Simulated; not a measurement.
**Single-point calculation of TaN (part 1 of 2)**

TaN (slab, 24 atoms in the cell), computed with DFT PBE, scalar-relativistic, plane waves, PAW, no spin polarisation.

The structure derives from an entry of the Crystallography Open Database. It belongs to a series of runs on one base structure; here: the slab at its places in the relaxed adsorbed structure. Figures and captions count atoms from 1; the log counts them from 0 in places.

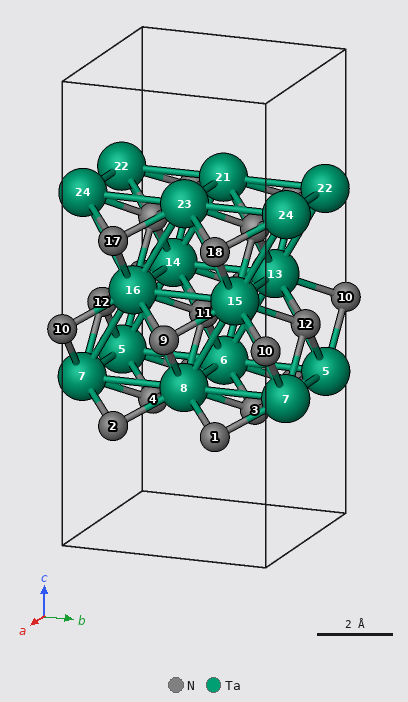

Figure 1. The structure as given in the input (ball-and-stick view of the cell of the calculation, with the vacuum cut short, seen slightly off an axis; atoms are numbered from 1 in the order of the input). An atom can appear more than once, as a periodic image.

Results in brief

- outcome: converged
- electrons treated: 216
- free energy: −123809.3470 eV
- work function, top face: 5.34 eV
- work function, bottom face: 6.32 eV
- Fermi energy: 2.334 eV
- gap on the k-point mesh: none (metallic)
- work function (upper face): 5.34 eV
- largest force (length of the vector): 3.280 eV/Å
- hardware: 4 threads of Intel Xeon (Granite Rapids), 32 GiB of memory available, shared host
- wall time: 13 s (CPU time 47 s)
- peak memory: 2.1 GiB

Notes

Spin–orbit coupling is left out, which matters for Ta.

Input
```yaml
crystal:
  lattice:
    - [5.7955432028, 0.0, 0.0]
    - [0.0, 5.9003693593, 0.0]
    - [0.0, 0.0, 24.0620147164]
  atoms:
    - { symbol: "N", position: [0.0, 0.75, 0.3324742377] }
    - { symbol: "N", position: [0.0, 0.25, 0.3324742377] }
    - { symbol: "N", position: [0.5, 0.75, 0.3324742377] }
    - { symbol: "N", position: [0.5, 0.25, 0.3324742377] }
    - { symbol: Ta, position: [0.25, 0.0, 0.3678679887] }
    - { symbol: Ta, position: [0.25, 0.5, 0.3678679887] }
    - { symbol: Ta, position: [0.75, 0.0, 0.3678679887] }
    - { symbol: Ta, position: [0.75, 0.5, 0.3678679887] }
    - { symbol: "N", position: [0.0, 0.5, 0.4386554909] }
    - { symbol: "N", position: [0.0, 0.0, 0.4386554909] }
    - { symbol: "N", position: [0.5, 0.5, 0.4386554909] }
    - { symbol: "N", position: [0.5, 0.0, 0.4386554909] }
    - { symbol: Ta, position: [0.2499036135, 0.7500285557, 0.4750340317] }
    - { symbol: Ta, position: [0.2499166947, 0.2500346605, 0.4750334715] }
    - { symbol: Ta, position: [0.7500792391, 0.7500377714, 0.4750282363] }
    - { symbol: Ta, position: [0.7501167038, 0.2500171353, 0.4750278812] }
    - { symbol: "N", position: [-6.12411e-05, 0.25005892, 0.5477083519] }
    - { symbol: "N", position: [-5.10621e-05, 0.7500929202, 0.5477062918] }
    - { symbol: "N", position: [0.4999829736, 0.2500788299, 0.5440606078] }
    - { symbol: "N", position: [0.4999728092, 0.7500644837, 0.5440593871] }
    - { symbol: Ta, position: [0.257585886, 0.5000933339, 0.5812589622] }
    - { symbol: Ta, position: [0.257412264, 8.19514e-05, 0.5810751947] }
    - { symbol: Ta, position: [0.7425126616, 0.5000936546, 0.5811213007] }
    - { symbol: Ta, position: [0.7421003343, 0.0001001797, 0.5813294814] }
basis:
  ecutwfc: 420
kpoints:
  mp_grid: { grid: [3, 3, 1] }
hamiltonian:
  xc: pbe
scf:
  occupations: { method: gaussian, width: 0.1 }
output:
  forces: true
  eigenvalues: true
  write_density: true
  volumetric_format: npy
efield:
  axis: 3
  dipole_correction: true
  ramp_width: 0.04
```

Launched with:
```bash
dft run input.yaml --threads 4 --pin off --max-ram 10240MiB --backend cpu --events-out ev --progress --plain --runs-dir out
```

Output
```
Engine: dft, x86_64-unknown-linux-gnu
Pseudopotentials: kind: paw
Pseudopotential: N, paw, valence charge 5, recommended cutoff 420 eV (normal), N.paw
Pseudopotential: Ta, paw, valence charge 13, recommended cutoff 420 eV (normal), Ta.paw
Functional definition: PBE
  parameter kappa = 0.804
  parameter beta = 0.06672455060314922
  exchange = pbe_x(kappa = kappa, mu = beta*pi^2/3)
  correlation = pbe_c(beta = beta)
Crystal: 24 atoms, lattice volume = 822.821 Å³
Basis set: ecut = 420 eV, 16089 PW (Γ), exchange–correlation on 80×80×324 points (8 copies of the dense FFT grid, shifted against one another)
Bands: 132, of which v1, the nominal top of the filled ones, is band 108 counted from 1 (107 counted from 0)
Symmetry: 1 space group operations
Space group: P1 (ITA 1), of the structure as read, at distance tolerance 9.4e-5 Å
k-points: 5 of 9 (time reversal used)
Non-local potential: N, projectors of the file, l = 0: 2, l = 1: 2, l = 2: 1
Non-local potential: Ta, projectors of the file, l = 0: 3, l = 1: 2, l = 2: 2, l = 3: 1
PAW form: soft (Blöchl's): semilocal exchange-correlation on the pseudo side does not see the compensation charge
PAW one-centre angular grid: N, 110 points (default); XC on 64 Gauss nodes
PAW one-centre angular grid: Ta, 590 points (default); XC on 64 Gauss nodes
Initial density: superposition of atomic densities (neutral atoms: chi_scale 0, normalization atom), corrected by the library's trained network
Initial wavefunctions: pseudopotential atomic-orbital guess
Functional: x = pbe(κ = 0.804, μ = 0.2195149727645171), c = pbe(β = 0.06672455060314922)
SCF iter   1: F=—  HF=-123810.930344 eV  |F-HF|=—  |Δ(HF+E_count)|=         —  Δρ=1.35e-2  dr2=3.56e1  ethr=1.77e-3  p=-0.107 e·Å  D=-2.34e-2 V/Å  ΔV_dip=0.56 eV  dr2_dipole=1.33e1  V_vac-E_F(+/−)=5.58/5.02 eV  ⟨swp⟩=10.2  Hψ=3533  notcnv=0  defer=2
efield: sawtooth ramp at fractional position 0.9369 (placed from the atoms, in the widest stretch of the axis that holds none; the zero of the levels goes with the place), width 0.0400; the density the first Hamiltonian is built on has a dipole p = -0.107 e·Å; the dipole correction subtracts the counter field D = -2.34e-2 V/Å, which shifts the + side's vacuum level by +0.56 eV against the − side's; the planar-averaged density in the ramp window peaks in size at 8.9e-6 e/Å³
preconditioner: auto → LDOS  [insulator: Δε(μ)=0.148 eV  Ē_g=8.655 eV  σ=0.100 eV  W_gap=0.54  n_scr=136 (ndim 8)  ℏωp=14.2 eV  f_vac=0.603  D(μ)=10.53/eV (n_scr^D=50)  ε∞_Penn≈3.7  β→1.0]
SCF iter   2: F=—  HF=-123809.696888 eV  |F-HF|=—  |Δ(HF+E_count)|=    1.23e0  Δρ=1.09e-2  dr2=5.20e0  ethr=1.77e-3  p=0.062 e·Å  D=1.36e-2 V/Å  ΔV_dip=-0.33 eV  dr2_dipole=1.55e0  V_vac-E_F(+/−)=5.33/5.65 eV  ⟨swp⟩=3.2  Hψ=988  notcnv=0  defer=82
SCF iter   3: F=—  HF=-123809.493156 eV  |F-HF|=—  |Δ(HF+E_count)|=   2.04e-1  Δρ=8.22e-3  dr2=1.25e0  ethr=1.77e-3  p=0.189 e·Å  D=4.16e-2 V/Å  ΔV_dip=-1.00 eV  dr2_dipole=1.60e-1  V_vac-E_F(+/−)=5.34/6.34 eV  ⟨swp⟩=3.2  Hψ=1047  notcnv=0  defer=77
SCF iter   4: F=—  HF=-123809.359106 eV  |F-HF|=—  |Δ(HF+E_count)|=   1.34e-1  Δρ=2.81e-3  dr2=3.34e-1  ethr=5.80e-4  p=0.209 e·Å  D=4.59e-2 V/Å  ΔV_dip=-1.11 eV  dr2_dipole=1.13e-1  V_vac-E_F(+/−)=5.28/6.39 eV  ⟨swp⟩=2.8  Hψ=929  notcnv=0  defer=78
SCF iter   5: F=—  HF=-123809.346198 eV  |F-HF|=—  |Δ(HF+E_count)|=   1.29e-2  Δρ=8.65e-4  dr2=9.54e-3  ethr=1.55e-4  p=0.187 e·Å  D=4.11e-2 V/Å  ΔV_dip=-0.99 eV  dr2_dipole=7.02e-4  V_vac-E_F(+/−)=5.31/6.30 eV  ⟨swp⟩=1.8  Hψ=709  notcnv=0  defer=78
SCF iter   6: F=—  HF=-123809.346877 eV  |F-HF|=—  |Δ(HF+E_count)|=   6.80e-4  Δρ=3.69e-4  dr2=8.49e-3  ethr=4.42e-6  p=0.185 e·Å  D=4.07e-2 V/Å  ΔV_dip=-0.98 eV  dr2_dipole=2.68e-3  V_vac-E_F(+/−)=5.32/6.30 eV  ⟨swp⟩=2.4  Hψ=976  notcnv=0  defer=78
SCF iter   7: F=—  HF=-123809.346917 eV  |F-HF|=—  |Δ(HF+E_count)|=   3.96e-5  Δρ=1.56e-4  dr2=8.70e-4  ethr=3.93e-6  p=0.186 e·Å  D=4.08e-2 V/Å  ΔV_dip=-0.98 eV  dr2_dipole=2.40e-4  V_vac-E_F(+/−)=5.33/6.31 eV  ⟨swp⟩=1.0  Hψ=582  notcnv=0  defer=78
SCF iter   8: F=—  HF=-123809.347040 eV  |F-HF|=—  |Δ(HF+E_count)|=   1.23e-4  Δρ=6.82e-5  dr2=8.00e-5  ethr=4.03e-7  p=0.186 e·Å  D=4.08e-2 V/Å  ΔV_dip=-0.98 eV  dr2_dipole=2.43e-5  V_vac-E_F(+/−)=5.33/6.32 eV  ⟨swp⟩=2.0  Hψ=808  notcnv=0  defer=78
SCF iter   9: F=—  HF=-123809.346987 eV  |F-HF|=—  |Δ(HF+E_count)|=   5.29e-5  Δρ=3.83e-5  dr2=2.65e-5  ethr=3.70e-8  p=0.185 e·Å  D=4.07e-2 V/Å  ΔV_dip=-0.98 eV  dr2_dipole=7.09e-6  V_vac-E_F(+/−)=5.34/6.32 eV  ⟨swp⟩=2.0  Hψ=922  notcnv=0  defer=78
SCF iter  10: F=—  HF=-123809.347003 eV  |F-HF|=—  |Δ(HF+E_count)|=   1.63e-5  Δρ=2.48e-5  dr2=6.20e-6  ethr=1.23e-8  p=0.185 e·Å  D=4.06e-2 V/Å  ΔV_dip=-0.98 eV  dr2_dipole=1.40e-7  V_vac-E_F(+/−)=5.34/6.31 eV  ⟨swp⟩=3.0  Hψ=922  notcnv=0  defer=78
SCF iter  11: F=—  HF=-123809.347005 eV  |F-HF|=—  |Δ(HF+E_count)|=   1.93e-6  Δρ=1.06e-5  dr2=5.87e-7  ethr=2.87e-9  p=0.185 e·Å  D=4.06e-2 V/Å  ΔV_dip=-0.98 eV  dr2_dipole=3.25e-11  V_vac-E_F(+/−)=5.34/6.31 eV  ⟨swp⟩=2.8  Hψ=1024  notcnv=0  defer=78
SCF iter  12: F=—  HF=-123809.347008 eV  |F-HF|=—  |Δ(HF+E_count)|=   2.94e-6  Δρ=5.34e-6  dr2=1.81e-7  ethr=4.63e-11  p=0.185 e·Å  D=4.06e-2 V/Å  ΔV_dip=-0.98 eV  dr2_dipole=1.60e-8  V_vac-E_F(+/−)=5.34/6.31 eV  ⟨swp⟩=23.4  Hψ=4279  notcnv=0
SCF iter  13: F=-123809.347009 eV  HF=-123809.347009 eV  |F-HF|=3.01e-7  |Δ(HF+E_count)|=   1.16e-6  Δρ=1.96e-6  dr2=3.33e-8  ethr=4.63e-11  p=0.185 e·Å  D=4.06e-2 V/Å  ΔV_dip=-0.98 eV  dr2_dipole=4.21e-9  V_vac-E_F(+/−)=5.34/6.31 eV  ⟨swp⟩=6.2  Hψ=2350  notcnv=0
SCF 1 converged in 13 iterations: F = -123809.347009 eV  dr2 = 3.33e-8
  greatest PAW one-centre occupation: 0.999 electrons in one spin orbital (limit 2), on the Ta atom at site 12 (counted from 0), in its partial waves of l = 0
```

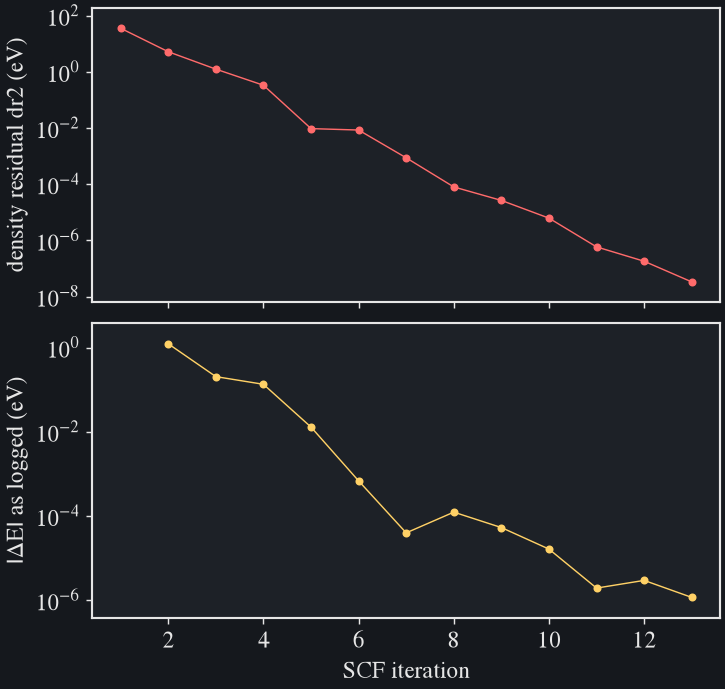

Figure 2. Convergence of the self-consistent field: density residual dr2 and size of the energy change against the SCF iteration. The residual falls at every step.

```
SCF converged after 13 iterations
Free energy (F): -123809.347009 eV
Harris-Foulkes:  -123809.347009 eV  (|F-HF|=3.01e-7)
Internal energy: -123809.281130 eV  (E = F + TS)
E sigma→0 (E₀):  -123809.314070 eV
Entropy (-TS):   -0.065879 eV (-2.745 meV/atom)
Fermi energy:    2.334445 eV
Dipole field:    D = 0.040662 V/Å  (p = 0.184899 e·Å, saw-weighted, corrected)
Work function:   Φ+ = 5.3368 eV   Φ− = 6.3152 eV
Levels:          The Fermi level and band energies are counted from a zero that moves with the ramp; work functions are not
--- Per-component energies (eV) ---
  E_band       = -4354.468984
  E_kinetic    = 5930.409319
  E_local      = -241357.367812  (includes V_loc(G=0)·N_el)
  E_nonlocal   = 712.872870
  E_hartree    = 117648.734860
  E_xc         = -3335.254607
  E_vxc        = -3355.743892  (∫ρ·V_xc dr)
  E_paw        = -102281.758079  (= ΣΔE_a)
  E_vpaw       = -1580.452719  (= ΣTr[D̂ρ^β])
  E_aug_tail   = 0.002534  (compensation charges beyond the density's cutoff)
  E_efield     = 0.003759  (sawtooth field / dipole correction)
  E_vefield    = -1.658143  (∫n·V_field dr)
  E_ewald      = 98873.076026
  E_smearing   = -0.065879  (= −TS)
  E_closure    = -0.000000  (closes the sum)
  Σ components = -123809.347009   (vs F -123809.347009, Δ=0.00e0)
--- Forces (eV/Å), atoms counted from 1 ---
  atom   1  N      0.00058070     0.00007218     3.04631113
  atom   2  N      0.00058606     0.00019112     3.04628470
  atom   3  N     -0.00062662     0.00015681     3.04934570
  atom   4  N     -0.00064003     0.00011890     3.04937125
  atom   5  Ta     0.01628497     0.00007766    -3.28022683
  atom   6  Ta     0.01645742     0.00014959    -3.27521719
  atom   7  Ta    -0.01632434     0.00010345    -3.27445038
  atom   8  Ta    -0.01618663     0.00013255    -3.27889071
  atom   9  N      0.00035212     0.00166603     0.32187829
  atom  10  N     -0.00050401     0.00152337     0.32188954
  atom  11  N      0.00023438     0.00148863     0.15003377
  atom  12  N      0.00098244     0.00168298     0.15011403
  atom  13  Ta    -0.02621062     0.00163136    -0.02553792
  atom  14  Ta    -0.02648056    -0.00293824    -0.02459781
  atom  15  Ta     0.02516568    -0.00284308    -0.01350844
  atom  16  Ta     0.01978154     0.00263387    -0.01322213
  atom  17  N     -0.00043427     0.00028228    -0.14450033
  atom  18  N     -0.00188478    -0.00107805    -0.14420084
  atom  19  N      0.00006090    -0.00048121     0.07451249
  atom  20  N      0.00009221     0.00031019     0.07517588
  atom  21  Ta    -0.65814687    -0.00124020     0.06645036
  atom  22  Ta    -0.66888434    -0.00084250     0.04292453
  atom  23  Ta     0.66483809    -0.00132021     0.02976435
  atom  24  Ta     0.67091067    -0.00147735     0.05026970
  max |Σ_I F_I| component: 2.68e-5 eV/Å
--- Band table (eV; the first three rows and the last of 5) ---
```
